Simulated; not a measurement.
**Run report: TiSi, geometry relaxation (part 2 of 2)**

TiSi (Amm2, 2 atoms in the cell); DFT LDA, scalar-relativistic, plane waves, PAW, no spin polarisation; cutoff 420 eV, 12×16×16 k-mesh, Gaussian smearing of 0.1 eV. The structure derives from a Materials Project entry.

Geometry of the input (Å; fractional positions):
```
3.7989  0.0000  0.0000
0.0000  1.8067  2.1395
0.0000  -1.8067  2.1395
Ti 0.0000  0.0448  0.0448
Si 0.5000  0.5567  0.5567
```

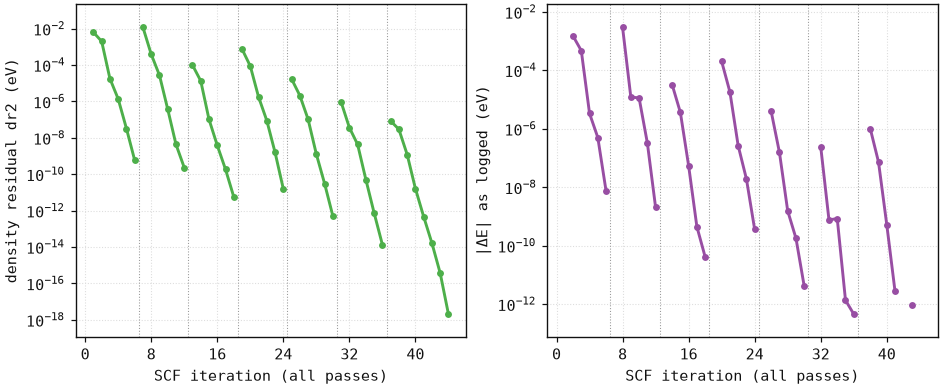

*Convergence of the self-consistent field: density residual dr2 and size of the energy change against the SCF iteration. The dotted lines part the SCF passes of the relaxation: geometry steps, rejected trials and re-solves on a re-selected basis.*

The 7 passes take 6 to 8 iterations each, 44 in all.

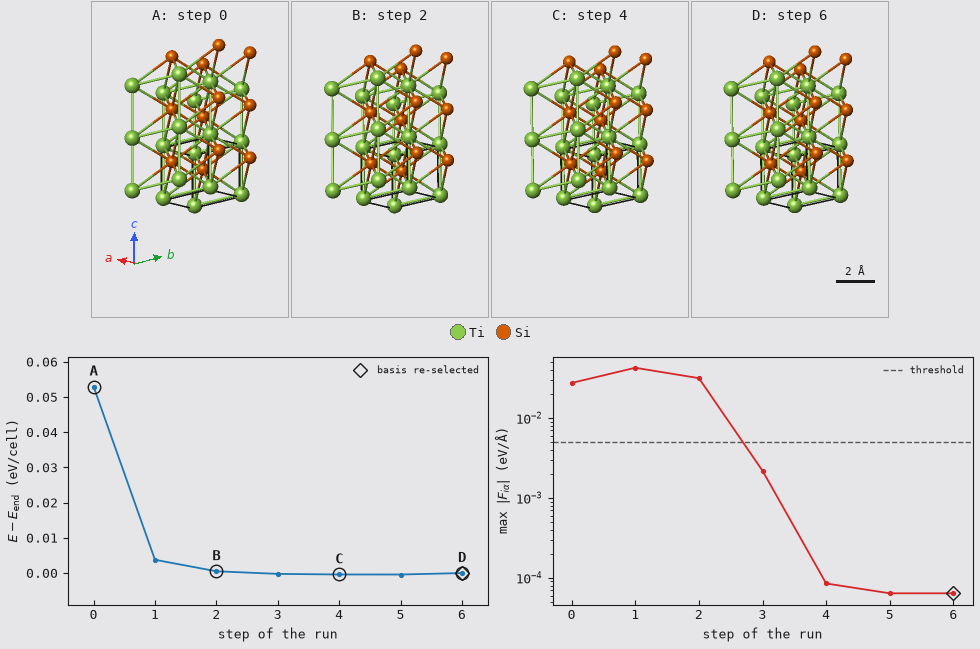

*Frames of the relaxation (ball-and-stick view of the cell of the calculation, repeated 2 × 2 × 3, seen at an oblique angle) above the curves, on which the letters mark them (the first geometry is step 0 here and step 1 in the log).*

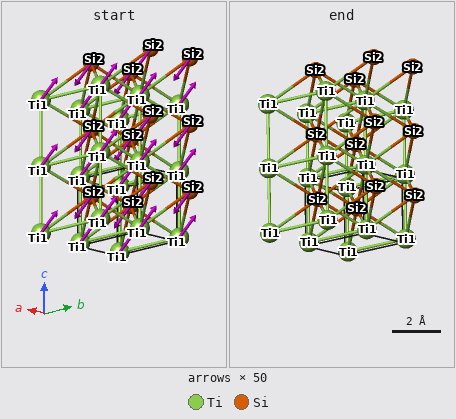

*Before (left) and after (right) the relaxation, at one scale (ball-and-stick view of the cell of the calculation, repeated 2 × 2 × 3, seen at an oblique angle). The pink arrows give the displacements (without the part carried along by the change of the cell), magnified 50 times.*

The largest moves relative to the cell, 0.024 Å, are those of Ti1 and Si2. Largest moves by element: Ti 0.024 Å, Si 0.024 Å. Cell: a 3.799 → 3.770 Å (−0.8 %), b = c 2.800 → 2.714 Å (−3.1 %), α 80.4° → 82.3°. Volume −6.3 %. Among the contacts that change: Ti1–Si2 2.899 → 2.780 Å, Ti1–Ti1 2.800 → 2.714 Å. The space group (tolerance 0.01 Å) goes from Amm2 (No. 38) to Cmmm (No. 65). After 5 geometry steps the energy has fallen by 53.4 meV per cell of the calculation. Largest force component: 0.027 eV/Å at the start, under 0.0001 eV/Å at the end. Pressure: −7.98 GPa at the start and −0.03 GPa at the end. A last SCF at the same geometry on a re-selected plane-wave basis shifts the energy by +0.4 meV per cell of the calculation. (Atoms are counted from 1 in the order of the input.)

```
basis re-selected at this cell: Δ(F+E_penalty+E_count) = +4.091e-4 eV, ΔP = -0.027 GPa vs the last step (what re-selecting the basis moved, of the pressure what is left beyond the Pulay correction that the steps carried, after the strain that the cell walked since its last selection, with what the two solves' SCF thresholds leave and, on support functions, any second-order correction that the steps lacked; it is no measure of the basis error at this ecutwfc). This SCF's stress stands 3.32e-2 GPa from its target on what of the cell is left free (relax.cell.stress_tol is 5.00e-2 GPa) and its largest allowed force component is 6.36e-5 eV/Å (relax.f_tol is 5.00e-3 eV/Å): within both
SCF converged after 8 iterations
Free energy (F): -3060.215997 eV
Harris-Foulkes:  -3060.215997 eV  (|F-HF|=9.09e-13)
Internal energy: -3060.210725 eV  (E = F + TS)
E sigma→0 (E₀):  -3060.213361 eV
Entropy (-TS):   -0.005273 eV (-2.636 meV/atom)
Fermi energy:    14.109972 eV
--- Per-component energies (eV) ---
  E_band       = -114.424777
  E_kinetic    = 319.757270
  E_local      = -935.360719  (includes V_loc(G=0)·N_el)
  E_nonlocal   = 39.235601
  E_hartree    = 405.374222
  E_xc         = -154.646239
  E_vxc        = -172.940586  (∫ρ·V_xc dr)
  E_paw        = -1485.939210  (= ΣΔE_a)
  E_vpaw       = -175.864891  (= ΣTr[D̂ρ^β])
  E_aug_tail   = 0.000105  (compensation charges beyond the density's cutoff)
  E_ewald      = -1249.042035
  E_core_change = 0.410281  (= ΣΔE_core)
  E_smearing   = -0.005273  (= −TS)
  E_closure    = 0.000000  (closes the sum)
  Σ components = -3060.215997   (vs F -3060.215997, Δ=0.00e0)
--- Forces (eV/Å), atoms counted from 1 ---
  atom   1  Ti    -0.00000000    -0.00000000    -0.00006326
  atom   2  Si     0.00000000     0.00000000     0.00006397
  max |Σ_I F_I| component: 7.13e-7 eV/Å
--- Stress (GPa, compression-positive) ---
       -0.019123       0.000000       0.000000
        0.000000      -0.026205       0.000000
        0.000000       0.000000      -0.033159
  P = ⅓ Tr σ = -0.0262 GPa (-0.262 kbar)
--- Band table (eV; the first three rows and the last of 511) ---
  k-point 0: bands = ["-41.9158", "-18.6546", "-18.1566", "-18.0344", "2.0035", "11.4665", "12.2862", "12.7894", "15.8998", "16.5260", "17.2832", "19.7392"]
  k-point 1: bands = ["-41.9120", "-18.6509", "-18.1709", "-18.0469", "2.0867", "11.5366", "12.2254", "12.8007", "15.9719", "16.5411", "17.1733", "19.1896"]
  k-point 2: bands = ["-41.9013", "-18.6404", "-18.2292", "-18.0647", "2.3344", "11.7262", "12.0592", "12.7879", "16.1563", "16.6094", "16.9026", "17.9719"]
  k-point 510: bands = ["-41.7221", "-18.7421", "-18.6566", "-18.5045", "9.0501", "10.0199", "10.4621", "11.2902", "16.3300", "16.6603", "17.0898", "18.3258"]
--- Relaxed structure (6 steps of the walk, 6 accepted, 1 SCFs on fresh bases) ---
  F+E_penalty+E_count = -3060.21599731 eV   max|allowed force component| = 6.361e-5 eV/Å   (the final SCF, on the basis selected at the relaxed cell)
  cell:  # Å, volume = 27.5226 Å³
    - [3.7695186805553105, 2.3894447061374323e-18, 1.1065222420886621e-17]
    - [7.368047244778835e-18, 1.786226021083723, 2.043795520942594]
    - [5.095312031832106e-18, -1.786226021083723, 2.043795520942594]
  atoms:
    - { symbol: Ti, position: [-3.7014350392237907e-19, 0.05075590764307255, 0.05075590764307255] }
    - { symbol: Si, position: [0.5, 0.5507440923569275, 0.5507440923569275] }
```

Trajectory as extended XYZ (Å, eV, eV/Å), 7 frames, from step=1 to step=7:
```
2
Lattice="3.7989 0.0000 0.0000 0.0000 1.8067 2.1395 0.0000 -1.8067 2.1395" Properties=species:S:1:pos:R:3:forces:R:3 step=1 energy=-3060.16302 pressure_GPa=-7.98
Ti    0.0000    0.0000    0.1919    0.0000   0.0000   0.0275
Si    1.8995    0.0000    2.3819    0.0000   0.0000  -0.0275
2
Lattice="3.7301 0.0000 0.0000 0.0000 1.7752 2.0555 0.0000 -1.7752 2.0555" Properties=species:S:1:pos:R:3:forces:R:3 step=2 energy=-3060.21222 pressure_GPa=2.13
Ti    0.0000    0.0000    0.1924    0.0000   0.0000   0.0426
Si    1.8651    0.0000    2.2804    0.0000   0.0000  -0.0426
2
Lattice="3.7608 0.0000 0.0000 0.0000 1.7800 2.0576 0.0000 -1.7800 2.0576" Properties=species:S:1:pos:R:3:forces:R:3 step=3 energy=-3060.21549 pressure_GPa=0.06
Ti    0.0000    0.0000    0.1956    0.0000   0.0000   0.0316
Si    1.8804    0.0000    2.2796    0.0000   0.0000  -0.0316
2
Lattice="3.7623 0.0000 0.0000 0.0000 1.7930 2.0404 0.0000 -1.7930 2.0404" Properties=species:S:1:pos:R:3:forces:R:3 step=4 energy=-3060.21623 pressure_GPa=-0.04
Ti    0.0000    0.0000    0.2063    0.0000   0.0000   0.0022
Si    1.8812    0.0000    2.2483    0.0000   0.0000  -0.0022
2
Lattice="3.7684 0.0000 0.0000 0.0000 1.7872 2.0437 0.0000 -1.7872 2.0437" Properties=species:S:1:pos:R:3:forces:R:3 step=5 energy=-3060.21640 pressure_GPa=-0.03
Ti    0.0000    0.0000    0.2074    0.0000   0.0000   0.0001
Si    1.8842    0.0000    2.2511    0.0000   0.0000  -0.0001
2
Lattice="3.7695 0.0000 0.0000 0.0000 1.7862 2.0438 0.0000 -1.7862 2.0438" Properties=species:S:1:pos:R:3:forces:R:3 step=6 energy=-3060.21641 pressure_GPa=0.00
Ti    0.0000    0.0000    0.2075    0.0000   0.0000  -0.0001
Si    1.8848    0.0000    2.2512    0.0000   0.0000   0.0001
2
Lattice="3.7695 0.0000 0.0000 0.0000 1.7862 2.0438 0.0000 -1.7862 2.0438" Properties=species:S:1:pos:R:3:forces:R:3 step=7 energy=-3060.21600 pressure_GPa=-0.03
Ti    0.0000    0.0000    0.2075    0.0000   0.0000  -0.0001
Si    1.8848    0.0000    2.2512    0.0000   0.0000   0.0001
```

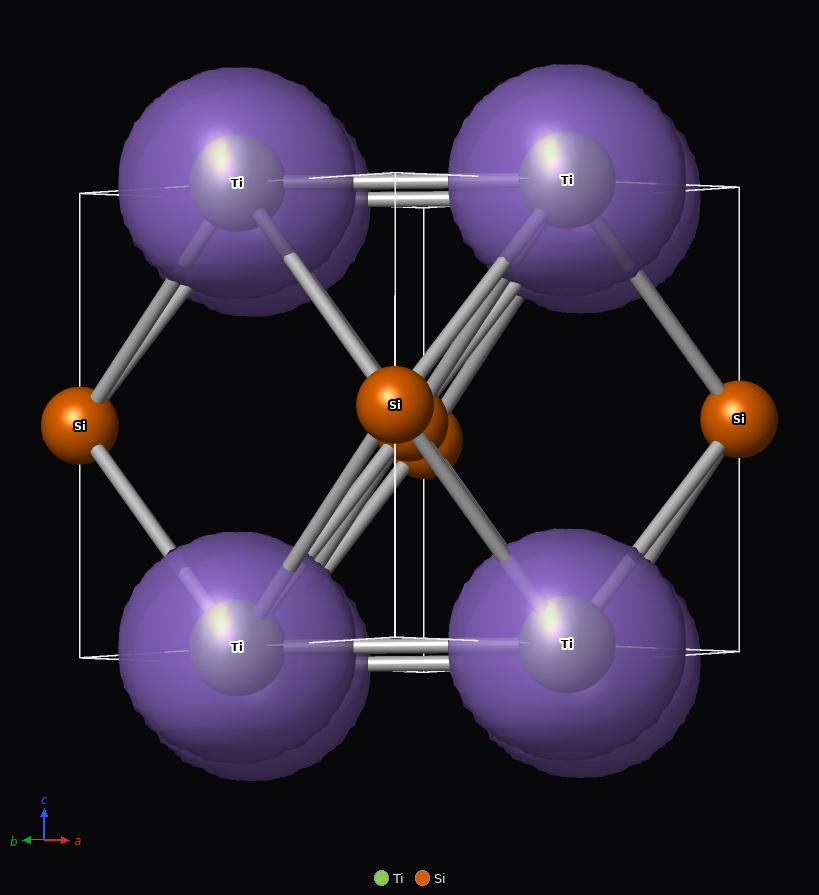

*Isosurface of the valence charge density (pseudo) at 0.5 e/Å³ (purple), seen at an oblique angle. Sticks mark near contacts. The outline is the cell set on symmetry axes.*

At this value the density breaks into separate islands; it holds about 55 % of the electrons treated as valence (semicore included). It is pinched off along the Ti–Si (2.60 Å), Ti–Ti (2.71 Å) and Ti–Si (2.78 Å) contacts. On the grid the lowest density along these lines, outside the cores, is 0.3 e/Å³ (Ti–Si, 2.60 Å), 0.27 e/Å³ (Ti–Ti, 2.71 Å) and 0.24 e/Å³ (Ti–Si, 2.78 Å). The fields are those of the smooth PAW valence density.

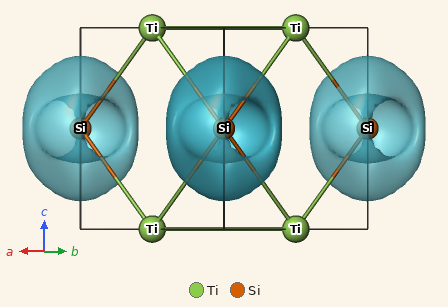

*Isosurface of the electron localisation function at 0.65 (cyan), seen along [110]. Core shells and regions of very low density are left out. Sticks mark near contacts. The outline is the cell set on symmetry axes.*

Profiles from the grid: Ti–Si (2.60 Å): the ELF is about 0.35 at the midpoint. Ti–Ti (2.71 Å): the ELF is about 0.30 at the midpoint (no localised pair between them).

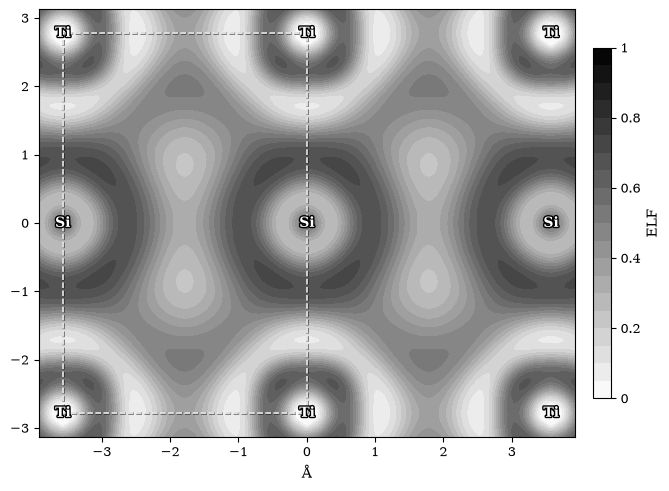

*ELF on the (011) plane of the conventional cell.*

Ti–Si (2.78 Å): the ELF is about 0.35 at the midpoint. The strong features right at Ti lie inside the PAW spheres (semicore, d or f shells) and say nothing about bonding.

Results in brief:

```csv
quantity,value
outcome,converged
space group (tolerance 0.01 Å),Amm2 (38) → Cmmm (65)
electrons treated,16
free energy,−3060.2160 eV
Fermi energy,14.110 eV
gap on the k-point mesh,none (metallic)
pressure,−0.03 GPa
final volume,27.52 Å³
largest force (length of the vector) at the end,under 0.001 eV/Å
final cell,"a = 3.770 Å, b = 2.714 Å, c = 2.714 Å, α = 82.31°, β = 90.00°, γ = 90.00°"
hardware,"2 threads of Intel Xeon (Granite Rapids), 32 GiB of memory available, shared host"
wall time,44 s (CPU time 87 s)
peak memory,0.6 GiB
```
